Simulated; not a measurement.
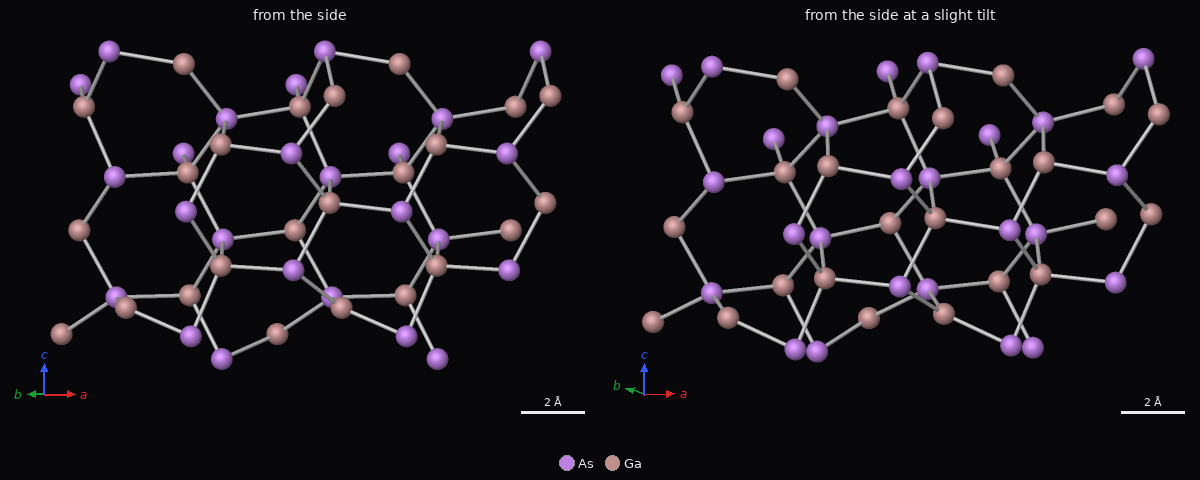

A ball-and-stick picture of a periodic slab, seen from the side and from the side at a slight tilt. The surface normal points up in side views; the vacuum is left out. 2×1 cells are drawn in the plane, with atoms at the edges repeated.

The cell holds 11 Ga, 11 As. The slab was cut from bulk GaAs (P6_3mc).

**What height do the atoms span?**

About 10 Å from the lowest to the highest atom.

**Which crystal face is exposed?**

(1 1 1).

Level of theory and settings: DFT PBEsol, scalar-relativistic, plane waves, PAW, E_cut = 420 eV, Brillouin-zone sampling on a 6×5×1 mesh, Gaussian smearing of 0.05 eV, no spin polarisation.

**At what depth below vacuum (top side) do the band edges lie?**

The valence edge lies 4.10 eV below it (ionisation potential) and the conduction edge 3.99 eV (electron affinity). These are Kohn-Sham band edges, only estimates of the true removal and addition energies, and on cut faces they can belong to dangling-bond states in place of the bulk bands.

The model was built from a structure based on an entry of the Materials Project, from which, or from its relaxed cell, a slab was cut. The atoms were relaxed in a fixed cell with DFT PBEsol, scalar-relativistic, plane waves, PAW.

The PBEsol relaxation behind this (22 atoms in its input) took 83 min (wall time) on 2 threads of Intel Xeon at 2.7 GHz, with a peak memory of 4 GiB. Command: `dft run input.yaml --threads 2 --pin off --max-ram 5120MiB --backend cpu --events-out ev --progress --plain --runs-dir out`. The host was shared with other jobs. The program was a development build.
